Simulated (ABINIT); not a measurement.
# Geometry relaxation of NdSb (part 3 of 3)

Continued. System: NdSb (Fm-3m, 2 atoms in the cell). Method: Kohn-Sham DFT of a periodic cell, LDA, JTH PAW LDA v2.0, spin-polarised (ABINIT 10.8.3); cutoff 544.23 eV, 5×5×5 k-mesh, fermi-dirac of 0.05 eV, collinear spins. The structure derives from an entry of the Crystallography Open Database.

Geometry of the input (Å; fractional positions):
```
0.0000  3.1690  3.1690
3.1690  0.0000  3.1690
3.1690  3.1690  0.0000
Nd 0.0000  0.0000  0.0000
Sb 0.5000  0.5000  0.5000
```

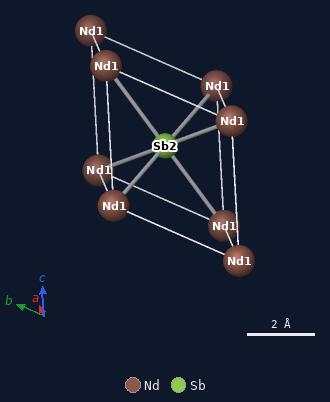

The geometry at step 2 of the log (ball-and-stick view of the cell of the calculation, seen at an oblique angle; atoms are numbered from 1 in the order of the input).

### The program's output, continued
```
     iter   Etot(hartree)      deltaE(h)  residm     nres2   difmagsph maxmagsph
 ETOT  1  -140.83787080429    -1.408E+02 2.440E-04 1.235E+00 2.976E+00 2.976E+00
 ETOT  2  -140.85848925811    -2.062E-02 4.278E-04 5.842E+01 1.324E+00 4.300E+00
 ETOT  3  -140.83590113597     2.259E-02 1.246E-02 6.770E-02 1.231E+00 3.069E+00
 ETOT  4  -140.83631353620    -4.124E-04 2.027E-04 1.504E-01 1.590E-02 3.053E+00
 ETOT  5  -140.83617494339     1.386E-04 5.740E-05 1.507E-02 3.792E-02 3.091E+00
 ETOT  6  -140.83615732996     1.761E-05 1.130E-04 2.395E-03 8.013E-03 3.099E+00
 ETOT  7  -140.83615658470     7.453E-07 3.786E-05 8.414E-04 1.056E-02 3.110E+00
 ETOT  8  -140.83615665454    -6.984E-08 1.115E-04 1.105E-04 2.745E-03 3.107E+00
 ETOT  9  -140.83615661511     3.944E-08 3.350E-05 5.642E-06 1.046E-03 3.106E+00
 ETOT 10  -140.83615662859    -1.348E-08 9.468E-05 1.205E-05 7.199E-04 3.105E+00
 ETOT 11  -140.83615662323     5.353E-09 3.467E-05 1.374E-06 3.167E-04 3.106E+00
 ETOT 12  -140.83615662286     3.798E-10 8.559E-05 2.343E-08 1.422E-04 3.106E+00
 ETOT 13  -140.83615662287    -1.552E-11 3.356E-05 7.378E-09 6.777E-06 3.106E+00
 ETOT 14  -140.83615662287     2.331E-12 7.536E-05 1.195E-10 1.003E-05 3.106E+00
 ETOT 15  -140.83615662287    -3.268E-12 2.970E-05 1.267E-09 4.448E-06 3.106E+00
 ETOT 16  -140.83615662287     1.194E-12 6.537E-05 2.046E-10 2.848E-06 3.106E+00
 ETOT 17  -140.83615662287    -4.832E-13 2.574E-05 4.185E-11 9.557E-07 3.106E+00

 At SCF step   17       nres2   =  4.19E-11 < tolvrs=  1.00E-10 =>converged.

 Cartesian components of stress tensor (hartree/bohr^3)
  sigma(1 1)= -9.67668902E-07  sigma(3 2)=  0.00000000E+00
  sigma(2 2)= -9.67668902E-07  sigma(3 1)=  0.00000000E+00
  sigma(3 3)= -9.67668902E-07  sigma(2 1)=  0.00000000E+00

--- !ResultsGS
iteration_state: {dtset: 1, itime: 4, icycle: 1, }
comment   : Summary of ground state results
lattice_vectors:
- [  0.0000000,   5.8852742,   5.8852742, ]
- [  5.8852742,   0.0000000,   5.8852742, ]
- [  5.8852742,   5.8852742,   0.0000000, ]
lattice_lengths: [   8.32303,    8.32303,    8.32303, ]
lattice_angles: [ 60.000,  60.000,  60.000, ] # degrees, (23, 13, 12)
lattice_volume:   4.0769004E+02
convergence: {deltae: -4.832E-13, res2:  4.185E-11, residm:  2.574E-05, diffor: null, }
etotal    :  -1.40836157E+02
entropy   :   0.00000000E+00
fermie    :   1.82852955E-01
cartesian_stress_tensor: # hartree/bohr^3
- [ -9.67668902E-07,   0.00000000E+00,   0.00000000E+00, ]
- [  0.00000000E+00,  -9.67668902E-07,   0.00000000E+00, ]
- [  0.00000000E+00,   0.00000000E+00,  -9.67668902E-07, ]
pressure_GPa:   2.8470E-02
xred      :
- [  0.0000E+00,   0.0000E+00,   0.0000E+00, Nd]
- [  5.0000E-01,   5.0000E-01,   5.0000E-01, Sb]
cartesian_forces: # hartree/bohr
- [ -0.00000000E+00,  -0.00000000E+00,  -0.00000000E+00, ]
- [ -0.00000000E+00,  -0.00000000E+00,  -0.00000000E+00, ]
force_length_stats: {min:   0.00000000E+00, max:   0.00000000E+00, mean:   0.00000000E+00, }
...

 Integrated electronic and magnetization densities in atomic spheres:
 ------------------------------------------------------------------------------------------------------------
 Radius=ratsph(iatom), smearing ratsm=  0.0000. Diff(up-dn)=approximate z local magnetic moment.
    Atom    Radius    up_density   dn_density  Total(up+dn)  Diff(up-dn)
    1 Nd   2.50713     7.164276     4.058610     11.222886     3.105666
    2 Sb   2.40089     6.272784     6.355080     12.627863    -0.082296
 ------------------------------------------------------------------------------------------------------------
  Sum:                13.437060    10.413690     23.850749     3.023370
 Total magnetization (from the atomic spheres):                3.023370
 Total magnetization (exact up - dn):                          3.087318

---OUTPUT-----------------------------------------------------------------------

 Cartesian coordinates (xcart) [bohr]
  0.00000000000000E+00  0.00000000000000E+00  0.00000000000000E+00
  5.88527420251149E+00  5.88527420251149E+00  5.88527420251149E+00
 Reduced coordinates (xred)
  0.00000000000000E+00  0.00000000000000E+00  0.00000000000000E+00
  5.00000000000000E-01  5.00000000000000E-01  5.00000000000000E-01
 Cartesian forces (fcart) [Ha/bohr]; max,rms= 0.00000E+00 0.00000E+00 (free atoms)
 -0.00000000000000E+00 -0.00000000000000E+00 -0.00000000000000E+00
 -0.00000000000000E+00 -0.00000000000000E+00 -0.00000000000000E+00
 Gradient of E wrt nuclear positions in reduced coordinates (gred)
  0.00000000000000E+00  0.00000000000000E+00  0.00000000000000E+00
  0.00000000000000E+00  0.00000000000000E+00  0.00000000000000E+00
 Scale of Primitive Cell (acell) [bohr]
  8.32303459547625E+00  8.32303459547625E+00  8.32303459547625E+00
 Real space primitive translations (rprimd) [bohr]
  0.00000000000000E+00  5.88527420251149E+00  5.88527420251149E+00
  5.88527420251149E+00  0.00000000000000E+00  5.88527420251149E+00
  5.88527420251149E+00  5.88527420251149E+00  0.00000000000000E+00
 Unitary Cell Volume (ucvol) [Bohr^3]=  4.07690040008551E+02
 Angles (23,13,12)= [degrees]
  6.00000000000000E+01  6.00000000000000E+01  6.00000000000000E+01
 Lengths [Bohr]
  8.32303459547625E+00  8.32303459547625E+00  8.32303459547625E+00
 Stress tensor in cartesian coordinates (strten) [Ha/bohr^3]
 -9.67668902403240E-07  0.00000000000000E+00  0.00000000000000E+00
  0.00000000000000E+00 -9.67668902401506E-07  0.00000000000000E+00
  0.00000000000000E+00  0.00000000000000E+00 -9.67668902406710E-07
 Total energy (etotal) [Ha]= -1.40836156622871E+02

 Difference of energy with previous step (new-old):
           Absolute (Ha)=-2.72553E-05
           Relative     =-1.93525E-07

--- Iteration: ( 5/50) Internal Cycle: (1/1)
--------------------------------------------------------------------------------

---SELF-CONSISTENT-FIELD CONVERGENCE--------------------------------------------

--- !BeginCycle
iteration_state: {dtset: 1, itime: 5, icycle: 1, }
solver: {iscf: 17, nstep: 80, nline: 4, wfoptalg: 10, }
tolerances: {tolvrs: 1.00E-10, }
...

     iter   Etot(hartree)      deltaE(h)  residm     nres2   difmagsph maxmagsph
 ETOT  1  -140.83616398221    -1.408E+02 2.818E-05 5.841E-03 3.097E+00 3.097E+00
 ETOT  2  -140.83625282311    -8.884E-05 9.899E-06 1.769E-01 7.293E-02 3.170E+00
 ETOT  3  -140.83615518401     9.764E-05 6.295E-05 1.193E-04 6.467E-02 3.105E+00
 ETOT  4  -140.83615737169    -2.188E-06 9.121E-06 7.034E-04 2.790E-03 3.102E+00
 ETOT  5  -140.83615678289     5.888E-07 2.525E-05 2.925E-05 3.418E-03 3.106E+00
 ETOT  6  -140.83615673642     4.647E-08 7.206E-06 1.590E-05 1.575E-04 3.105E+00
 ETOT  7  -140.83615672776     8.656E-09 1.801E-05 2.495E-06 7.816E-04 3.106E+00
 ETOT  8  -140.83615672790    -1.386E-10 5.446E-06 1.346E-06 4.111E-05 3.106E+00
 ETOT  9  -140.83615672734     5.662E-10 1.370E-05 3.134E-07 8.273E-05 3.106E+00
 ETOT 10  -140.83615672717     1.678E-10 4.201E-06 3.732E-09 8.416E-05 3.106E+00
 ETOT 11  -140.83615672718    -1.216E-11 1.035E-05 1.157E-09 3.948E-06 3.106E+00
 ETOT 12  -140.83615672718     1.222E-12 3.204E-06 1.423E-10 3.151E-06 3.106E+00
 ETOT 13  -140.83615672718     8.527E-14 7.814E-06 5.530E-11 2.257E-06 3.106E+00

 At SCF step   13       nres2   =  5.53E-11 < tolvrs=  1.00E-10 =>converged.

 Cartesian components of stress tensor (hartree/bohr^3)
  sigma(1 1)=  1.78755739E-09  sigma(3 2)=  0.00000000E+00
  sigma(2 2)=  1.78755738E-09  sigma(3 1)=  0.00000000E+00
  sigma(3 3)=  1.78755739E-09  sigma(2 1)=  0.00000000E+00

--- !ResultsGS
iteration_state: {dtset: 1, itime: 5, icycle: 1, }
comment   : Summary of ground state results
lattice_vectors:
- [  0.0000000,   5.8863141,   5.8863141, ]
- [  5.8863141,   0.0000000,   5.8863141, ]
- [  5.8863141,   5.8863141,   0.0000000, ]
lattice_lengths: [   8.32451,    8.32451,    8.32451, ]
lattice_angles: [ 60.000,  60.000,  60.000, ] # degrees, (23, 13, 12)
lattice_volume:   4.0790619E+02
convergence: {deltae:  8.527E-14, res2:  5.530E-11, residm:  7.814E-06, diffor: null, }
etotal    :  -1.40836157E+02
entropy   :   0.00000000E+00
fermie    :   1.82693832E-01
cartesian_stress_tensor: # hartree/bohr^3
- [  1.78755739E-09,   0.00000000E+00,   0.00000000E+00, ]
- [  0.00000000E+00,   1.78755738E-09,   0.00000000E+00, ]
- [  0.00000000E+00,   0.00000000E+00,   1.78755739E-09, ]
pressure_GPa:  -5.2592E-05
xred      :
- [  0.0000E+00,   0.0000E+00,   0.0000E+00, Nd]
- [  5.0000E-01,   5.0000E-01,   5.0000E-01, Sb]
cartesian_forces: # hartree/bohr
- [ -0.00000000E+00,  -0.00000000E+00,  -0.00000000E+00, ]
- [ -0.00000000E+00,  -0.00000000E+00,  -0.00000000E+00, ]
force_length_stats: {min:   0.00000000E+00, max:   0.00000000E+00, mean:   0.00000000E+00, }
...

 Integrated electronic and magnetization densities in atomic spheres:
 ------------------------------------------------------------------------------------------------------------
 Radius=ratsph(iatom), smearing ratsm=  0.0000. Diff(up-dn)=approximate z local magnetic moment.
    Atom    Radius    up_density   dn_density  Total(up+dn)  Diff(up-dn)
    1 Nd   2.50713     7.164856     4.058788     11.223644     3.106069
    2 Sb   2.40089     6.273284     6.355619     12.628904    -0.082335
 ------------------------------------------------------------------------------------------------------------
  Sum:                13.438141    10.414407     23.852548     3.023734
 Total magnetization (from the atomic spheres):                3.023734
 Total magnetization (exact up - dn):                          3.087534

---OUTPUT-----------------------------------------------------------------------

 Cartesian coordinates (xcart) [bohr]
  0.00000000000000E+00  0.00000000000000E+00  0.00000000000000E+00
  5.88631413091595E+00  5.88631413091595E+00  5.88631413091595E+00
 Reduced coordinates (xred)
  0.00000000000000E+00  0.00000000000000E+00  0.00000000000000E+00
  5.00000000000000E-01  5.00000000000000E-01  5.00000000000000E-01
 Cartesian forces (fcart) [Ha/bohr]; max,rms= 0.00000E+00 0.00000E+00 (free atoms)
 -0.00000000000000E+00 -0.00000000000000E+00 -0.00000000000000E+00
 -0.00000000000000E+00 -0.00000000000000E+00 -0.00000000000000E+00
 Gradient of E wrt nuclear positions in reduced coordinates (gred)
  0.00000000000000E+00  0.00000000000000E+00  0.00000000000000E+00
  0.00000000000000E+00  0.00000000000000E+00  0.00000000000000E+00
 Scale of Primitive Cell (acell) [bohr]
  8.32450527632974E+00  8.32450527632974E+00  8.32450527632974E+00
 Real space primitive translations (rprimd) [bohr]
  0.00000000000000E+00  5.88631413091595E+00  5.88631413091595E+00
  5.88631413091595E+00  0.00000000000000E+00  5.88631413091595E+00
  5.88631413091595E+00  5.88631413091595E+00  0.00000000000000E+00
 Unitary Cell Volume (ucvol) [Bohr^3]=  4.07906194782942E+02
 Angles (23,13,12)= [degrees]
  6.00000000000000E+01  6.00000000000000E+01  6.00000000000000E+01
 Lengths [Bohr]
  8.32450527632974E+00  8.32450527632974E+00  8.32450527632974E+00
 Stress tensor in cartesian coordinates (strten) [Ha/bohr^3]
  1.78755739030367E-09  0.00000000000000E+00  0.00000000000000E+00
  0.00000000000000E+00  1.78755738163006E-09  0.00000000000000E+00
  0.00000000000000E+00  0.00000000000000E+00  1.78755738683423E-09
 Total energy (etotal) [Ha]= -1.40836156727179E+02

 Difference of energy with previous step (new-old):
           Absolute (Ha)=-1.04308E-07
           Relative     =-7.40635E-10

 At Broyd/MD step   5, gradients are converged :
  max grad (force/stress) = 1.7876E-07 < tolmxf= 2.0000E-05 ha/bohr (free atoms)

================================================================================

 ----iterations are completed or convergence reached----

 Mean square residual over all n,k,spin=   17.151E-09; max=  78.143E-07
 reduced coordinates (array xred) for    2 atoms
       0.000000000000      0.000000000000      0.000000000000
       0.500000000000      0.500000000000      0.500000000000
 rms dE/dt=  0.0000E+00; max dE/dt=  0.0000E+00; dE/dt below (all hartree)
    1       0.000000000000      0.000000000000      0.000000000000
    2       0.000000000000      0.000000000000      0.000000000000

 cartesian coordinates (angstrom) at end:
    1      0.00000000000000     0.00000000000000     0.00000000000000
    2      3.11490329218383     3.11490329218383     3.11490329218383

 cartesian forces (hartree/bohr) at end:
    1     -0.00000000000000    -0.00000000000000    -0.00000000000000
    2     -0.00000000000000    -0.00000000000000    -0.00000000000000
 frms,max,avg= 0.0000000E+00 0.0000000E+00   0.000E+00  0.000E+00  0.000E+00 h/b

 cartesian forces (eV/Angstrom) at end:
    1     -0.00000000000000    -0.00000000000000    -0.00000000000000
    2     -0.00000000000000    -0.00000000000000    -0.00000000000000
 frms,max,avg= 0.0000000E+00 0.0000000E+00   0.000E+00  0.000E+00  0.000E+00 e/A
 length scales=  8.324505276330  8.324505276330  8.324505276330 bohr
              =  4.405138481287  4.405138481287  4.405138481287 angstroms
 Fermi (or HOMO) energy (hartree) =   0.18269   Average Vxc (hartree)=  -0.36499
 Magnetization (Bohr magneton)=  3.08753252E+00
 Total spin up =  1.60437663E+01   Total spin down =  1.29562337E+01
 Eigenvalues (hartree) for nkpt=  10  k points, SPIN UP:
 kpt#   1, nband= 23, wtk=  0.00800, kpt=  0.0000  0.0000  0.0000 (reduced coord)
  -1.18130   -0.82945   -0.82945   -0.82821   -0.82821   -0.82821   -0.48575   -0.48575
  -0.48575   -0.15990    0.16474    0.16474    0.16474    0.18028    0.18028    0.18028
   0.18667    0.23538    0.23538    0.23538    0.25489    0.25489    0.25489
      occupation numbers for kpt#   1
   1.00000    1.00000    1.00000    1.00000    1.00000    1.00000    1.00000    1.00000
   1.00000    1.00000    0.99994    0.99994    0.99994    0.78778    0.78778    0.78778
   0.10280    0.00000    0.00000    0.00000    0.00000    0.00000    0.00000
 prteigrs : prtvol=0 or 1, do not print more k-points.

 Eigenvalues (hartree) for nkpt=  10  k points, SPIN DOWN:
 kpt#   1, nband= 23, wtk=  0.00800, kpt=  0.0000  0.0000  0.0000 (reduced coord)
  -1.13103   -0.83025   -0.83025   -0.82899   -0.82899   -0.82899   -0.44729   -0.44729
  -0.44729   -0.16018    0.19664    0.19664    0.19664    0.24320    0.24719    0.24719
   0.24719    0.26796    0.26796    0.26796    0.27857    0.27857    0.28917
      occupation numbers for kpt#   1
   1.00000    1.00000    1.00000    1.00000    1.00000    1.00000    1.00000    1.00000
   1.00000    1.00000    0.00050    0.00050    0.00050    0.00000    0.00000    0.00000
   0.00000    0.00000    0.00000    0.00000    0.00000    0.00000    0.00000
 prteigrs : prtvol=0 or 1, do not print more k-points.

--- !EnergyTerms
iteration_state     : {dtset: 1, itime: 5, icycle: 1, }
comment             : Components of total free energy in Hartree
kinetic             :  1.55274183941447E+01
hartree             :  3.51471918389453E+01
xc                  : -8.43685547130651E+00
Ewald energy        : -1.01418081490762E+02
psp_core            :  6.28091895392218E+00
local_psp           : -1.02063081459767E+02
PAW spherical_terms :  1.41302743791272E+01
internal            : -1.40832214855696E+02
'-kT*entropy'       : -3.94098178046756E-03
total_energy        : -1.40836155837476E+02
total_energy_eV     : -3.83234703389274E+03
...

--- !EnergyTermsDC
iteration_state     : {dtset: 1, itime: 5, icycle: 1, }
comment             : '"Double-counting" decomposition of free energy'
band_energy         : -1.23684572693105E+01
Ewald energy        : -1.01418081490762E+02
psp_core            :  6.28091895392218E+00
xc_dc               : -3.29580653480143E+01
PAW spherical_terms : -3.68530591233968E-01
internal            : -1.40832215745399E+02
'-kT*entropy'       : -3.94098178046756E-03
total_energy_dc     : -1.40836156727179E+02
total_energy_dc_eV  : -3.83234705810278E+03
...

--- !EnergyTermsWithPAWCore
iteration_state     : {dtset: 1, itime: 5, icycle: 1, }
comment             : 'Components of total free energy, including PAW core contributions'
Total energy        : -1.60935523653671E+04
Total energy DC     : -1.60935523662568E+04
Total energy (eV)   : -4.37927869483926E+05
Total energy DC (eV): -4.37927869508136E+05
...

 Cartesian components of stress tensor (hartree/bohr^3)
  sigma(1 1)=  1.78755739E-09  sigma(3 2)=  0.00000000E+00
  sigma(2 2)=  1.78755738E-09  sigma(3 1)=  0.00000000E+00
  sigma(3 3)=  1.78755739E-09  sigma(2 1)=  0.00000000E+00

-Cartesian components of stress tensor (GPa)         [Pressure= -5.2592E-05 GPa]
- sigma(1 1)=  5.25917541E-05  sigma(3 2)=  0.00000000E+00
- sigma(2 2)=  5.25917539E-05  sigma(3 1)=  0.00000000E+00
- sigma(3 3)=  5.25917540E-05  sigma(2 1)=  0.00000000E+00

== END DATASET(S) ==============================================================
================================================================================

 -outvars: echo values of variables after computation  --------
            acell      8.3245052763E+00  8.3245052763E+00  8.3245052763E+00 Bohr
           etotal     -1.4083615673E+02
            fcart     -0.0000000000E+00 -0.0000000000E+00 -0.0000000000E+00
                      -0.0000000000E+00 -0.0000000000E+00 -0.0000000000E+00
            rprim      0.0000000000E+00  7.0710678119E-01  7.0710678119E-01
                       7.0710678119E-01  0.0000000000E+00  7.0710678119E-01
                       7.0710678119E-01  7.0710678119E-01  0.0000000000E+00
           strten      1.7875573903E-09  1.7875573816E-09  1.7875573868E-09
                       0.0000000000E+00  0.0000000000E+00  0.0000000000E+00
           xangst      0.0000000000E+00  0.0000000000E+00  0.0000000000E+00
                       3.1149032922E+00  3.1149032922E+00  3.1149032922E+00
             xred      0.0000000000E+00  0.0000000000E+00  0.0000000000E+00
                       5.0000000000E-01  5.0000000000E-01  5.0000000000E-01
 Calculation completed.
```

### Trajectory as extended XYZ (Å, eV, eV/Å), 5 frames, from step=0 to step=4
```
2
Lattice="0.0000 3.1690 3.1690 3.1690 0.0000 3.1690 3.1690 3.1690 0.0000" Properties=species:S:1:pos:R:3:forces:R:3 step=0 energy=-3832.28707
Nd    0.0000    0.0000    0.0000    0.0000   0.0000   0.0000
Sb    3.1690    3.1690    3.1690    0.0000   0.0000   0.0000
2
Lattice="0.0000 3.1600 3.1600 3.1600 0.0000 3.1600 3.1600 3.1600 0.0000" Properties=species:S:1:pos:R:3:forces:R:3 step=1 energy=-3832.29585
Nd    0.0000    0.0000    0.0000    0.0000   0.0000   0.0000
Sb    3.1600    3.1600    3.1600    0.0000   0.0000   0.0000
2
Lattice="0.0000 3.1060 3.1060 3.1060 0.0000 3.1060 3.1060 3.1060 0.0000" Properties=species:S:1:pos:R:3:forces:R:3 step=2 energy=-3832.34631
Nd    0.0000    0.0000    0.0000    0.0000   0.0000   0.0000
Sb    3.1060    3.1060    3.1060    0.0000   0.0000   0.0000
2
Lattice="0.0000 3.1144 3.1144 3.1144 0.0000 3.1144 3.1144 3.1144 0.0000" Properties=species:S:1:pos:R:3:forces:R:3 step=3 energy=-3832.34706
Nd    0.0000    0.0000    0.0000    0.0000   0.0000   0.0000
Sb    3.1144    3.1144    3.1144    0.0000   0.0000   0.0000
2
Lattice="0.0000 3.1149 3.1149 3.1149 0.0000 3.1149 3.1149 3.1149 0.0000" Properties=species:S:1:pos:R:3:forces:R:3 step=4 energy=-3832.34706
Nd    0.0000    0.0000    0.0000    0.0000   0.0000   0.0000
Sb    3.1149    3.1149    3.1149    0.0000   0.0000   0.0000
```

### Results in brief

- outcome: converged
- space group (tolerance 0.01 Å): Fm-3m (225)
- electrons treated: 29
- free energy: −3832.3471 eV
- Fermi energy: 4.971 eV
- gap on the k-point mesh: none (metallic)
- net moment of the cell: 3.09 μB
- pressure: 0.00 GPa
- final volume: 60.45 Å³
- largest force (length of the vector) at the end: under 0.001 eV/Å
- final cell: a = 4.405 Å, b = 4.405 Å, c = 4.405 Å, α = 60.00°, β = 60.00°, γ = 60.00°
- hardware: 1 thread of Arm Neoverse V1, 112 GiB of memory available, shared host
- wall time: 6.7 min
- peak memory: 0.2 GiB
